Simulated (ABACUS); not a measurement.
**Energy of InAs along an even scaling of the cell**

System: InAs (P6₃mc, 4 atoms in the cell).
Method: Kohn-Sham DFT of a periodic cell, PBEsol, PseudoDojo NC SR 0.4.1 PBEsol standard, no spin polarisation (ABACUS 3.10.1).

The 7 runs differ only in the geometry, by an even scaling of the cell at fixed fractional positions. The structure derives from a Materials Project entry.

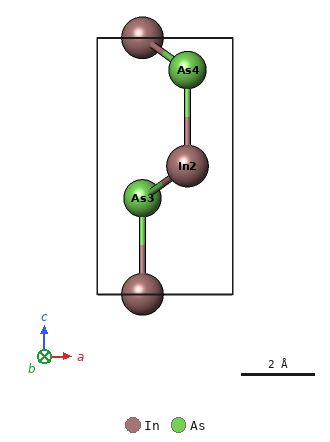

Figure 1. The structure of run 4 (ball-and-stick view of the cell of the calculation, along the b axis; atoms are numbered from 1 in the order of the input). An atom can appear more than once, as a periodic image.

**Input file of run 4**
```
INPUT_PARAMETERS
suffix              InAs
calculation         scf
basis_type          pw
pseudo_dir          ./
symmetry            1
dft_functional      pbesol
ecutwfc             84
pseudo_rcut         7
nspin               1
nbands              34
ks_solver           dav
smearing_method     fd
smearing_sigma      0.00367493
scf_thr             1e-08
scf_nmax            100
mixing_type         broyden
mixing_beta         0.7
cal_force           1
cal_stress          1
kpar                4
```

**File STRU of run 4**
```
ATOMIC_SPECIES
In 114.8180 In.upf
As 74.9216 As.upf

LATTICE_CONSTANT
1.8897261246

LATTICE_VECTORS
4.3113997005 0.0000000000 0.0000000000
-2.1556998503 3.7337816665 0.0000000000
0.0000000000 0.0000000000 7.0887855800

ATOMIC_POSITIONS
Direct

In
0.0
2
0.3333333333 0.6666666667 0.0005881400 1 1 1
0.6666666667 0.3333333333 0.5005881400 1 1 1

As
0.0
2
0.3333333333 0.6666666667 0.3749118600 1 1 1
0.6666666667 0.3333333333 0.8749118600 1 1 1
```

**File KPT of run 4**
```
K_POINTS
0
Gamma
7 7 4 0 0 0
```

Command:
```bash
OMP_NUM_THREADS=1 mpirun -np 4 abacus > log
```

Lattice vectors (Å) and fractional positions of run 4:
```
   4.311400    0.000000    0.000000
  -2.155700    3.733782    0.000000
   0.000000    0.000000    7.088786
In  0.333333  0.666667  0.000588
In  0.666667  0.333333  0.500588
As  0.333333  0.666667  0.374912
As  0.666667  0.333333  0.874912
```

Run 5 differs from it as follows:
```diff
-4.3113997005 0.0000000000 0.0000000000
--2.1556998503 3.7337816665 0.0000000000
-0.0000000000 0.0000000000 7.0887855800
+4.3399528485 0.0000000000 0.0000000000
+-2.1699764243 3.7585094180 0.0000000000
+0.0000000000 0.0000000000 7.1357325480
```

**Results, with one run withheld**

| run | volume per atom (Å³) | free energy per atom, from the lowest run given (meV) | pressure (GPa) |
| --- | --- | --- | --- |
| 1 | 26.817 | 13.28 | 3.24 |
| 2 | 27.387 | 4.28 | 1.83 |
| 3 | 27.958 | 0.02 | 0.57 |
| 4 | 28.529 | 0.00 | −0.55 |
| 5 | 29.099 | ? | ? |
| 6 | 29.670 | 10.84 | −2.44 |
| 7 | 30.240 | 20.93 | −3.23 |

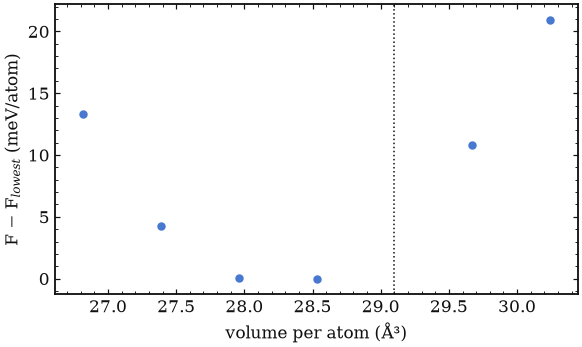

Figure 2. Free energy per atom of the runs given; the dotted line marks run 5.

Fit the runs given and predict run 5.

A cubic polynomial in V^(−2/3) (the Birch–Murnaghan form), fitted to the 6 runs given, misses them by under 0.01 meV per atom. With x = V^(−2/3) − 0.10745 Å⁻², it reads F = −0.35923 − 704.65 x + 9.42e+05 x² + 3.1085e+06 x³ (meV per atom). At run 5 it gives 3.74 meV per atom, and the run itself gives 3.74. The slope of the fit gives a pressure −dF/dV of −1.54 GPa there, and the run prints −1.54 GPa. The fit has its minimum at 28.244 Å³ per atom, where V d²F/dV² gives 55.4 GPa. Cell shape and fractional positions are held, so this is the stiffness under even scaling; the relaxed bulk modulus wasn't computed.

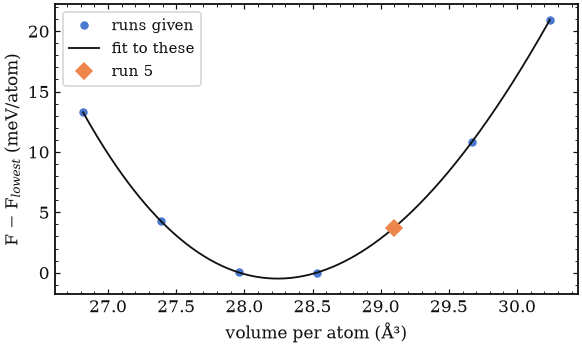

Figure 3. The fit and the withheld run.

**Some lines of the output (run 5)**
```
[...]
                          Volume (Bohr^3) = 785.481
                             Volume (A^3) = 116.396
 E_Fermi        0.5034918451         6.8503579901
 E_Fermi        0.5437248962         7.3977567329
 E_Fermi        0.5374442600         7.3123042934
 E_Fermi        0.5401572180         7.3492159802
 E_Fermi        0.5403973004         7.3524824690
 E_Fermi        0.5404653589         7.3534084523
 E_KS(sigma->0) -688.9761190099      -9374.0010044609
 E_Fermi        0.5404659440         7.3534164133
 final etot is -9374.001614 eV
 EFERMI = 7.3534164133 eV
 TOTAL-PRESSURE: -15.441916 KBAR
 !FINAL_ETOT_IS -9374.0016140333991643 eV
```

Cost: 7 timed runs behind this (PBEsol equation of state; inputs of 4 atoms) took 16 to 21 s of wall time each (median 16 s), on 4 MPI ranks of AMD EPYC 9R45 (Zen 5). The hosts were shared, so the times are rough.
